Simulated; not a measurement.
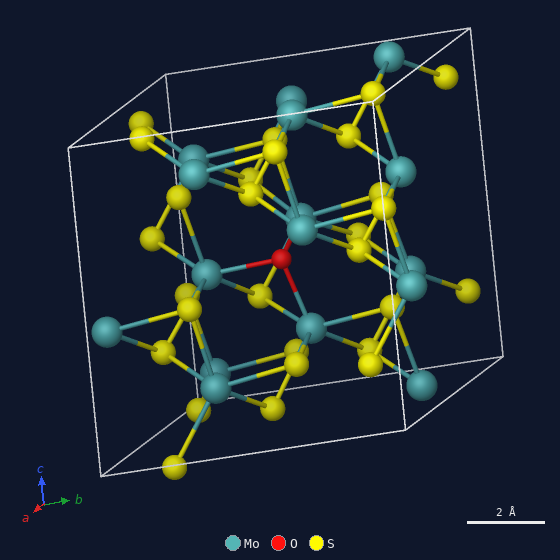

View slightly off an axis, drawn as a ball-and-stick model. The supercell is outlined; an atom on or near a face, edge or corner is repeated at each equivalent position. The host is MoS$_{2}$, in a cell of 39 sites, and the cell is neutral.

### What imperfection does the supercell contain?

Oxygen on a sulfur site (a substitutional impurity). It is bonded to three Mo in a trigonal pyramidal arrangement at about 2.1 Å. Some metal-metal contacts may not be counted.

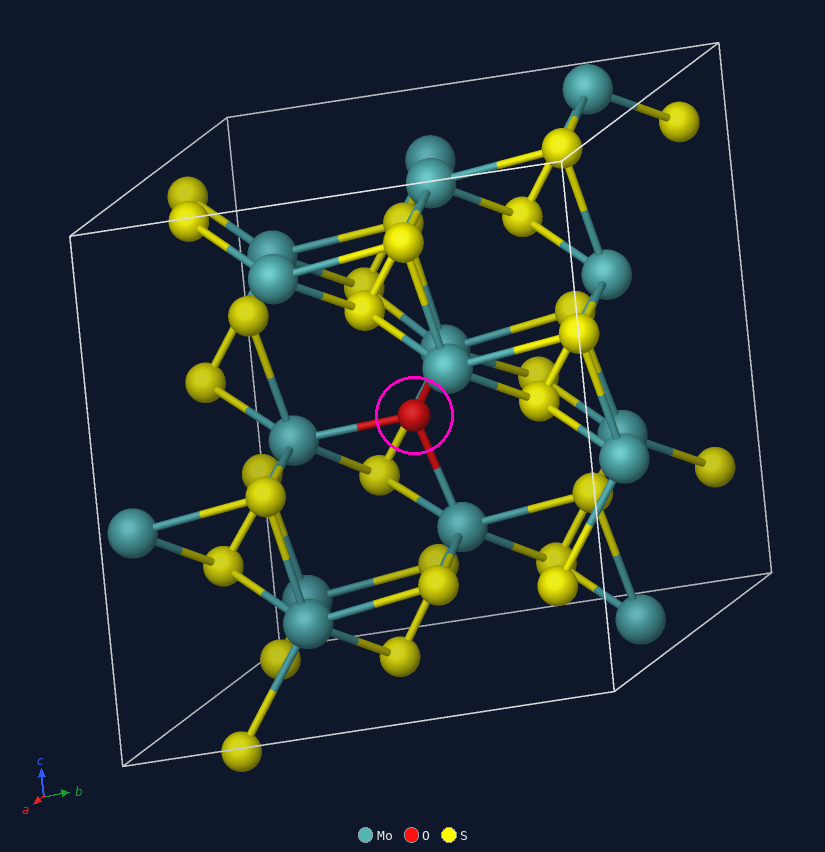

The same cell with a ring at the defect's site.

The atoms were relaxed in the host's cell with the program, DFT PBE, scalar-relativistic, plane waves, PAW.

Run time: the PBE relaxation behind this (39 atoms in its input) needed 4.3 min on 4 threads of Arm Neoverse V1, with a peak memory of 3.3 GiB. The machine was shared with other jobs. The program was a development build.
